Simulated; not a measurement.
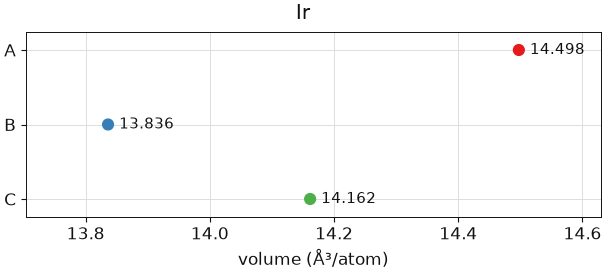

The picture above shows the volume by functional for Ir, space group Fm-3m (No. 225). The labels are replaced by letters. In alphabetical order the cases are: LDA; PBE; PBE+D3(BJ).

Cell as given: a = 2.741 Å, b = 2.741 Å, c = 2.741 Å, α = 60.00°, β = 60.00°, γ = 60.00°; 1 atom.

Method: volume and cell lengths of one structure relaxed by several density functionals; plane waves with PAW datasets, Γ-centred k mesh. All runs: no spin polarisation.

occupations Gaussian; smearing width 0.1 eV.

The space group named is that of the starting cell.

Which letter stands for which functional?

Answer. A: PBE (14.5 Å³/atom); B: LDA (13.8 Å³/atom); C: PBE+D3(BJ) (14.2 Å³/atom).

Timing: 3 of the runs behind this took 9.5 to 12 s of wall time each, on one thread of Arm Neoverse V1 or Arm Neoverse V2. The hosts were shared with other jobs. The program was a development build.
